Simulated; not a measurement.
**TiSi$_{2}$: a changed input and its effect**

System: TiSi$_{2}$ (Fddd, 6 atoms in the cell).
Method of run 1: DFT, r2SCAN, plane waves, PAW, no spin polarisation.

The structure derives from an entry of the Crystallography Open Database. Text and figures count atoms from 1; the logs count them from 0 in places.

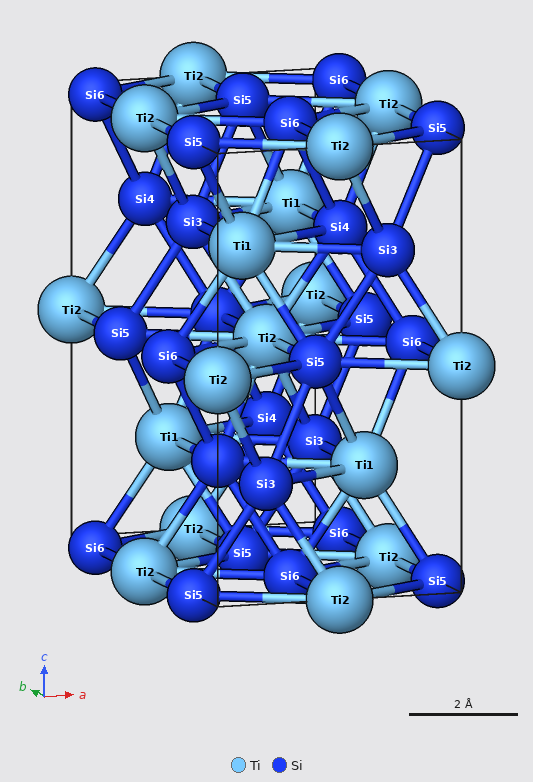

Fig. 1: The input geometry (ball-and-stick view of the cell 4 times as large as that of the calculation, set on its symmetry axes, seen at an oblique angle; atoms are numbered from 1 in the order of the input).

Input file, run 1:
```yaml
crystal:
  lattice:
    - [0.0, 4.1351811269, 4.2795976038]
    - [2.4038689101, 0.0, 4.2795976038]
    - [2.4038689101, 4.1351811269, 0.0]
  atoms:
    - { symbol: Ti, position: [0.75, 0.75, 0.75] }
    - { symbol: Ti, position: [0.5, 0.5, 0.5] }
    - { symbol: Si, position: [0.086824459, 0.413175541, 0.086824459] }
    - { symbol: Si, position: [0.413175541, 0.086824459, 0.413175541] }
    - { symbol: Si, position: [0.163175541, 0.836824459, 0.163175541] }
    - { symbol: Si, position: [0.836824459, 0.163175541, 0.836824459] }
basis:
  ecutwfc: 500
kpoints:
  mp_grid: { grid: [10, 10, 10] }
hamiltonian:
  xc: r2scan
scf:
  occupations: { method: gaussian, width: 0.1 }
  convergence: { dr2_threshold: 1.0e-09 }
output:
  forces: true
  eigenvalues: true
  stress: true
```

Command:
```bash
dft run input.yaml --threads 2 --pin off --max-ram 5120MiB --backend cpu --events-out ev --progress --plain --runs-dir out
```

Hardware: 2 threads of Arm Neoverse V1, 24 GiB of memory available, shared host.

Output, shortened to warnings, some set-up lines, iterations and results (run 1):
```
Warning: output.stress: scf.convergence.dr2_threshold = 1e-9 eV is looser than the 6e-10 eV advised for a printed stress (1e-10 eV for each atom of the cell: 6). What an SCF threshold leaves in a stress goes as its square root, and in the free energy as the threshold itself, and one threshold admits the most on a small cell: of the crystals measured, under no hybrid functional and no lock of the …
Basis set: ecut = 500 eV, 2149 PW (Γ), exchange–correlation on 180×144×144 points (64 copies of the dense FFT grid, shifted against one another)
Symmetry: 8 space group operations
k-points: 171 of 1000
Initial density: superposition of atomic densities (neutral atoms: chi_scale 0, normalization atom), corrected by the library's trained network
[...]
SCF iter   1: F=—  HF=-7568.063108 eV  |F-HF|=—  |Δ(HF+E_count)|=         —  Δρ=9.37e-3  dr2=6.47e-2  dr2_τ=4.72e-2  ethr=1.77e-3  ⟨swp⟩=6.1  Hψ=22376  notcnv=0  defer=1
SCF iter   2: F=—  HF=-7568.175891 eV  |F-HF|=—  |Δ(HF+E_count)|=   1.13e-1  Δρ=3.91e-3  dr2=1.26e-2  dr2_τ=1.01e-3  ethr=1.62e-4  ⟨swp⟩=2.0  Hψ=9743  notcnv=0  defer=239
SCF iter   3: F=—  HF=-7568.176590 eV  |F-HF|=—  |Δ(HF+E_count)|=   6.99e-4  Δρ=2.39e-3  dr2=4.56e-3  dr2_τ=7.18e-5  ethr=3.16e-5  ⟨swp⟩=1.0  Hψ=4207  notcnv=0  defer=239
SCF iter   4: F=—  HF=-7568.176589 eV  |F-HF|=—  |Δ(HF+E_count)|=   5.95e-7  Δρ=2.37e-4  dr2=4.69e-5  dr2_τ=7.03e-7  ethr=1.14e-5  ⟨swp⟩=2.0  Hψ=6249  notcnv=0  defer=239
SCF iter   5: F=—  HF=-7568.176598 eV  |F-HF|=—  |Δ(HF+E_count)|=   8.24e-6  Δρ=3.84e-5  dr2=9.30e-7  dr2_τ=5.69e-8  ethr=1.17e-7  ⟨swp⟩=2.1  Hψ=6733  notcnv=0  defer=239
SCF iter   6: F=—  HF=-7568.176600 eV  |F-HF|=—  |Δ(HF+E_count)|=   2.07e-6  Δρ=7.74e-6  dr2=4.57e-8  dr2_τ=8.60e-10  ethr=2.33e-9  ⟨swp⟩=2.0  Hψ=6270  notcnv=0  defer=239
SCF iter   7: F=-7568.176600 eV  HF=-7568.176600 eV  |F-HF|=5.18e-11  |Δ(HF+E_count)|=   1.51e-8  Δρ=1.12e-6  dr2=7.25e-10  dr2_τ=3.75e-11  ethr=2.50e-12  ⟨swp⟩=8.3  Hψ=22111 …
SCF 1 converged in 7 iterations: F = -7568.176600 eV  dr2 = 7.25e-10
SCF converged after 7 iterations
Free energy (F): -7568.176600 eV
Harris-Foulkes:  -7568.176600 eV  (|F-HF|=5.18e-11)
Internal energy: -7568.166377 eV  (E = F + TS)
E sigma→0 (E₀):  -7568.171488 eV
Entropy (-TS):   -0.010223 eV (-1.704 meV/atom)
Fermi energy:    12.470687 eV
--- Per-component energies (eV) ---
  E_band       = -253.382796
  E_kinetic    = 718.207094
  E_local      = -2031.315030  (includes V_loc(G=0)·N_el)
  E_nonlocal   = 111.185093
  E_hartree    = 883.817173
  E_xc         = -398.535898
  E_vxc        = -475.496737  (∫ρ·V_xc dr)
  E_paw        = -4191.245318  (= ΣΔE_a)
  E_vpaw       = -370.532449  (= ΣTr[D̂ρ^β])
  E_aug_tail   = 0.000210  (compensation charges beyond the density's cutoff)
  E_vtau       = 26.933783  (kinetic-family band-sum trace: ∫τ·v_τ [+ j·A + Jᵃ·Aᵃ] dr)
  E_ewald      = -2659.467054
  E_core_change = -0.812646  (= ΣΔE_core)
  E_smearing   = -0.010223  (= −TS)
  E_closure    = 0.000000  (closes the sum)
  Σ components = -7568.176600   (vs F -7568.176600, Δ=0.00e0)
--- Forces (eV/Å), atoms counted from 1 ---
  atom   1  Ti    -0.00000000     0.00000000    -0.00000000
  atom   2  Ti     0.00000000     0.00000000     0.00000000
  atom   3  Si     0.00000000     0.03389377    -0.00000000
  atom   4  Si    -0.00000000    -0.03389377    -0.00000000
  atom   5  Si    -0.00000000    -0.03389377     0.00000000
  atom   6  Si     0.00000000     0.03389377     0.00000000
  max |Σ_I F_I| component: 2.08e-17 eV/Å
--- Stress (GPa, compression-positive) ---
       -2.309281       0.000000      -0.000000
        0.000000      -1.711352       0.000000
       -0.000000       0.000000      -2.751715
  P = ⅓ Tr σ = -2.2574 GPa (-22.574 kbar)
```

The input of run 2 differs as follows (lines with − go, lines with + come):
```diff
-  ecutwfc: 500
+  ecutrho_ratio: 4
-  xc: r2scan
+  xc: rpbe
-  convergence: { dr2_threshold: 1.0e-09 }
```

How does run 2 compare with run 1?

The total energies belong to different methods, so their difference says nothing on which is more stable or more accurate. The pressure goes from −2.26 to 2.55 GPa. The functional changes from r2SCAN to RPBE. The SCF takes 6 iterations against 7. The plane waves at Γ go from 2149 to 1627. On the same kind of shared host run 2 took about 0.39 times as long.

Output, shortened to warnings, some set-up lines, iterations and results (run 2):
```
Basis set: ecut = 420 eV, 1627 PW (Γ), exchange–correlation on 80×72×64 points (8 copies of the dense FFT grid, shifted against one another)
Symmetry: 8 space group operations
k-points: 171 of 1000
Initial density: superposition of atomic densities (neutral atoms: chi_scale 0, normalization atom), corrected by the library's trained network
[...]
SCF iter   1: F=—  HF=-7566.791649 eV  |F-HF|=—  |Δ(HF+E_count)|=         —  Δρ=4.77e-3  dr2=2.50e-2  ethr=1.77e-3  ⟨swp⟩=6.1  Hψ=22079  notcnv=0
SCF iter   2: F=—  HF=-7566.789263 eV  |F-HF|=—  |Δ(HF+E_count)|=   2.39e-3  Δρ=2.34e-3  dr2=5.16e-3  ethr=6.25e-5  ⟨swp⟩=1.1  Hψ=5827  notcnv=0
SCF iter   3: F=—  HF=-7566.788783 eV  |F-HF|=—  |Δ(HF+E_count)|=   4.79e-4  Δρ=6.86e-4  dr2=4.42e-4  ethr=1.29e-5  ⟨swp⟩=2.6  Hψ=6190  notcnv=0
SCF iter   4: F=—  HF=-7566.788689 eV  |F-HF|=—  |Δ(HF+E_count)|=   9.45e-5  Δρ=1.10e-4  dr2=1.22e-5  ethr=1.10e-6  ⟨swp⟩=2.0  Hψ=6190  notcnv=0
SCF iter   5: F=—  HF=-7566.788688 eV  |F-HF|=—  |Δ(HF+E_count)|=   1.45e-6  Δρ=1.72e-5  dr2=1.59e-7  ethr=3.05e-8  ⟨swp⟩=2.0  Hψ=5477  notcnv=0
SCF iter   6: F=-7566.788688 eV  HF=-7566.788688 eV  |F-HF|=2.54e-9  |Δ(HF+E_count)|=   5.31e-8  Δρ=2.91e-6  dr2=6.18e-9  ethr=2.50e-10  ⟨swp⟩=8.4  Hψ=18800  notcnv=0
SCF 1 converged in 6 iterations: F = -7566.788688 eV  dr2 = 6.18e-9
SCF converged after 6 iterations
Free energy (F): -7566.788688 eV
Harris-Foulkes:  -7566.788688 eV  (|F-HF|=2.54e-9)
Internal energy: -7566.777692 eV  (E = F + TS)
E sigma→0 (E₀):  -7566.783190 eV
Entropy (-TS):   -0.010996 eV (-1.833 meV/atom)
Fermi energy:    12.538277 eV
--- Per-component energies (eV) ---
  E_band       = -219.211562
  E_kinetic    = 717.728751
  E_local      = -2035.904554  (includes V_loc(G=0)·N_el)
  E_nonlocal   = 112.275920
  E_hartree    = 888.246928
  E_xc         = -423.381829
  E_vxc        = -440.144241  (∫ρ·V_xc dr)
  E_paw        = -4166.075652  (= ΣΔE_a)
  E_vpaw       = -349.658670  (= ΣTr[D̂ρ^β])
  E_aug_tail   = 0.000271  (compensation charges beyond the density's cutoff)
  E_ewald      = -2659.467054
  E_core_change = -0.200472  (= ΣΔE_core)
  E_smearing   = -0.010996  (= −TS)
  E_closure    = 0.000000  (closes the sum)
  Σ components = -7566.788688   (vs F -7566.788688, Δ=0.00e0)
--- Forces (eV/Å), atoms counted from 1 ---
  atom   1  Ti    -0.00000000     0.00000000    -0.00000000
  atom   2  Ti     0.00000000     0.00000000     0.00000000
  atom   3  Si     0.00000000     0.01526281    -0.00000000
  atom   4  Si    -0.00000000    -0.01526281    -0.00000000
  atom   5  Si    -0.00000000    -0.01526281     0.00000000
  atom   6  Si     0.00000000     0.01526281     0.00000000
  max |Σ_I F_I| component: 6.94e-18 eV/Å
--- Stress (GPa, compression-positive) ---
        2.521020       0.000000      -0.000000
        0.000000       2.314590       0.000000
       -0.000000       0.000000       2.810442
  P = ⅓ Tr σ = 2.5487 GPa (25.487 kbar)
```

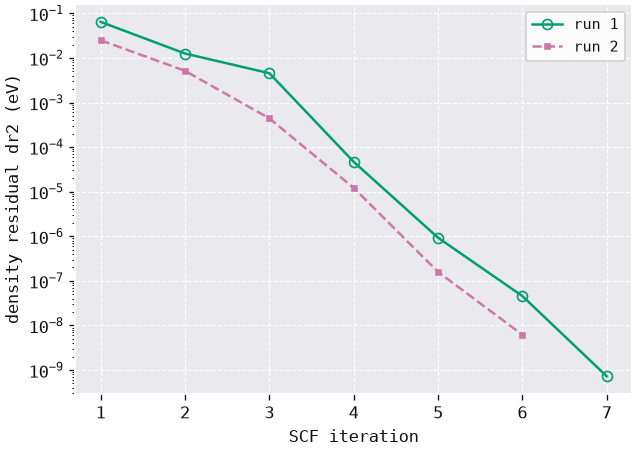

Fig. 2: Convergence of the two runs: density residual dr2 against the SCF iteration. Run 1 takes 7 iterations in all, and run 2 takes 6.

The two runs side by side:

| quantity | run 1 | run 2 |
| --- | --- | --- |
| outcome | converged | converged |
| free energy per atom (eV) | −1261.3628 | −1261.1314 |
| energy per atom, smearing taken to zero (eV) | −1261.3619 | −1261.1305 |
| gap on the mesh (eV) | 0.00 | 0.00 |
| pressure (GPa) | −2.26 | 2.55 |
| largest force (eV/Å) | 0.034 | 0.015 |
| SCF iterations | 7 | 6 |
| irreducible k-points | 171 | 171 |
| plane waves at Γ | 2149 | 1627 |
| wall time (shared host) | 31 s | 12 s |

For run 1: Warnings: the SCF threshold is looser than advised for the printed stress.
